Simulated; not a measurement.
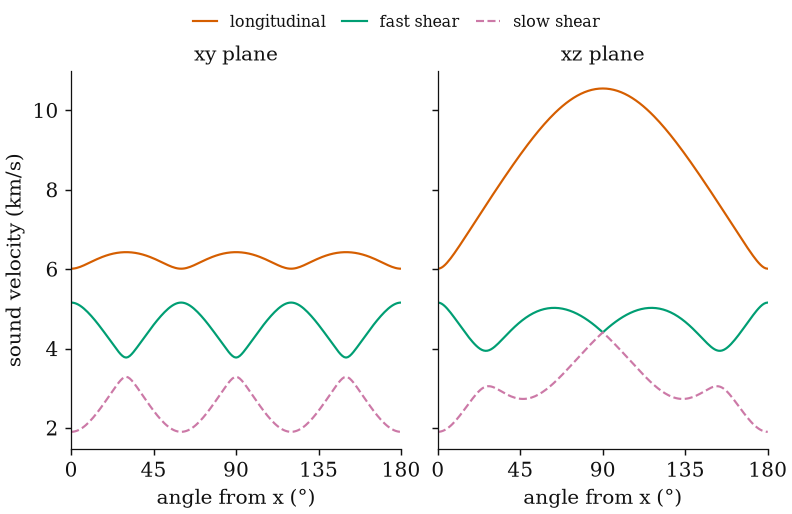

Plotted: sound velocities against the direction of travel in the xy and xz planes, from the elastic constants and the density for SiO₂, space group R32 (No. 155).

The given structure:
```yaml
crystal:
  lattice:
    - [3.96199, 2.28745, 2.60652]
    - [-3.96199, 2.28745, 2.60652]
    - [0.00000, -4.57491, 2.60652]
  atoms:
    - { symbol: Si, position: [0.71536, 0.28464, 0.50000] }
    - { symbol: Si, position: [0.50000, 0.71536, 0.28464] }
    - { symbol: Si, position: [0.28464, 0.50000, 0.71536] }
    - { symbol: O, position: [0.30902, 0.69098, 0.50000] }
    - { symbol: O, position: [0.50000, 0.30902, 0.69098] }
    - { symbol: O, position: [0.69098, 0.50000, 0.30902] }
    - { symbol: O, position: [0.00000, 0.33348, 0.66652] }
    - { symbol: O, position: [0.66652, 0.00000, 0.33348] }
    - { symbol: O, position: [0.33348, 0.66652, 0.00000] }
```

Computed with an electronic-structure code: elastic stress-strain coefficients at zero temperature from small strains of the given cell, Voigt order xx yy zz yz xz xy, Cartesian axes of the cell vectors; plane waves with PAW datasets, Γ-centred k mesh. Level: LDA, no spin polarisation.

```json
{"setting": "wave cutoff", "value": "420 eV"}
{"setting": "k mesh", "value": "6×6×6"}
{"setting": "occupations", "value": "fixed"}
{"setting": "ions", "value": "relaxed"}
{"setting": "strain amplitude", "value": "0.002"}
```

Q: How fast does sound travel along the Cartesian axes?

A: Along x the longitudinal wave runs at 6.01 km/s and the transverse ones at 5.16 and 1.90 km/s; along y the longitudinal wave runs at 6.43 km/s and the transverse ones at 3.77 and 3.29 km/s; along z the longitudinal wave runs at 10.55 km/s and the transverse ones at 4.41 and 4.41 km/s; along x + y they run at 6.27, 4.60 and 2.43 km/s (density 2.11 g/cm³).

Time and hardware: the LDA elastic-constant run behind this (9 atoms in its input) took 2 min on 4 threads of Intel Xeon 6975P-C (Granite Rapids), with a peak memory of 0.74 GiB. The command was `dft run input.yaml --threads 4 --pin off --max-ram 12288MiB --backend cpu --events-out ev --progress --plain --runs-dir out`. The host was shared with other jobs. The program was a development build.
